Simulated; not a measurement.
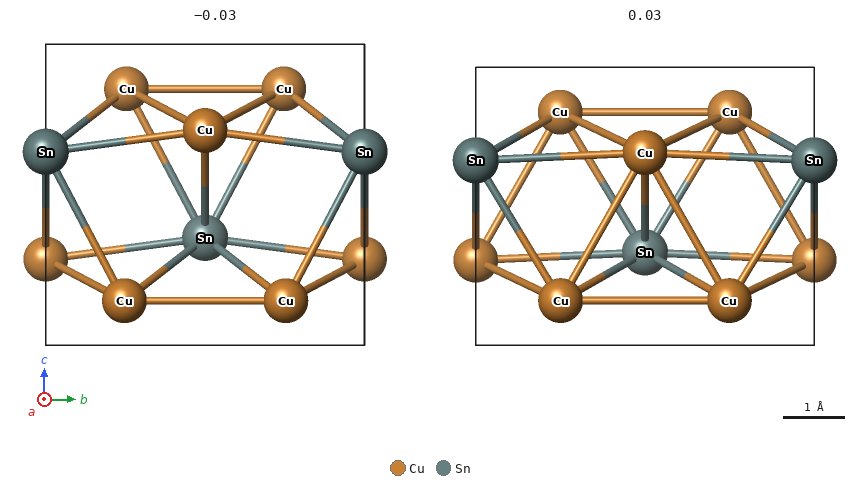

Solid Cu3Sn (set up in Pmmn), under biaxial strain in the a–b plane (c and atoms relaxed), with energies (extrapolated to zero smearing) counted from the relaxed crystal, which is the row at zero. The picture shows the first and the last member. The picture is a ball-and-stick view of the cell of the calculation, seen along the a axis.

Computed with an electronic-structure code: DFT PBEsol, scalar-relativistic, plane waves, PAW. Set-up: plane-wave cutoff 420 eV; k-point mesh 8 × 8 × 8; occupations gaussian; smearing width 0.1 eV; no spin polarisation; force threshold 0.008 eV/Å.

```tsv
strain	energy (meV/atom)	a (Å)	b (Å)	c (Å)
−0.03	14.79	4.110	5.281	4.990
−0.015	3.18	4.174	5.362	4.893
0.0	0.00	4.237	5.444	4.798
0.015	?	?	?	?
0.03	10.60	4.365	5.607	4.605
```

**Estimate the missing row from the others, and compare with the calculation.**

A parabola through three neighbouring rows (−0.015, 0.0, 0.03) gives, with Lagrange weights, (−0.3333)(3.18) + (1.0000)(0.00) + (0.3333)(10.60) = 2.47 meV/atom. The calculation gives 2.60 meV/atom (a = 4.301 Å, b = 5.526 Å, c = 4.699 Å). The estimate is 0.13 meV/atom too low. From the first member to the last: Cu–Cu 3.122 → 2.823 Å, Cu–Cu 2.606 → 2.810 Å, Cu–Sn 2.838 → 2.680 Å.

The whole series:

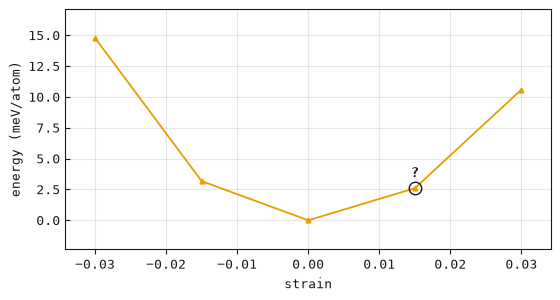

Each member starts from this one structure; whether another phase lies lower wasn't checked.

Wall-clock times with 8 atoms in the input, where recorded: PBEsol single point, 34 s on 2 threads of Arm Neoverse V2; PBEsol cell relaxation (4 runs), 2 to 2.8 min each on 2 threads of Intel Xeon 6975P-C (Granite Rapids). Launch command: `dft run input.yaml --threads 2 --pin off --max-ram 5120MiB --backend cpu --events-out ev --progress --plain --runs-dir out`. Each time covers all that its run computed. The hosts were shared, so the times are rough. The program was a development build.
